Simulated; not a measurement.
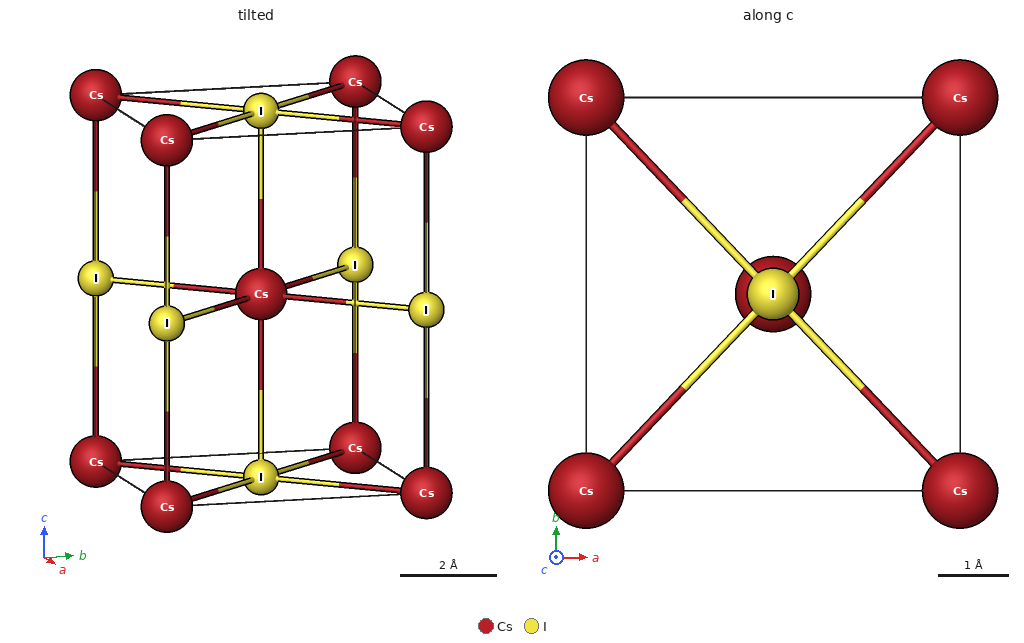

This ball-and-stick model is shown slightly off an axis and along the c axis. The lines enclose the conventional unit cell; boundary atoms appear with their images.

CsI, space group Immm (No. 71), a = 5.367 Å, b = 5.643 Å, c = 7.786 Å, α = 90.00°, β = 90.00°, γ = 90.00°. The initial geometry was a structure listed in the Materials Project. The cell was then strained or its atoms displaced on purpose. The program was used for an electronic-structure calculation on it.

This one geometry was computed with an electronic-structure code (DFT, plane waves, PAW) at three levels of theory: HSE06, PBE and r2SCAN. It was relaxed with r2SCAN and then strained.

Q: How does the band gap change with the level of theory?

A: PBE: a gap of 3.89 eV, direct; r2SCAN: a gap of 4.44 eV, direct; HSE06: a gap of 4.85 eV, direct.

Q: Collect the results in a table.

A:
| level | cutoff (eV) | k-mesh of the run's cell | gap (eV) | pressure (GPa) |
| --- | --- | --- | --- | --- |
| HSE06 | 420 | 4×4×4 | 4.85 | 0.1 |
| PBE | 420 | 6×6×6 | 3.89 | 0.2 |
| r2SCAN | 500 | 6×6×6 | 4.44 | 0.0 |

Gaps are taken on the k-mesh, the band path or extra points of each run.

Wall times with 2 atoms in the input: PBE single point, 3.8 s; r2SCAN single point, 9.2 s; HSE06 single point, 78 s. They ran on 4 threads of Arm Neoverse N1. Launch command: `dft run input.yaml --threads 4 --pin off --max-ram 3686MiB --backend cpu --events-out ev --progress --plain --runs-dir out`. This isn't a like-for-like benchmark. The hosts were shared, and the program was a development build.
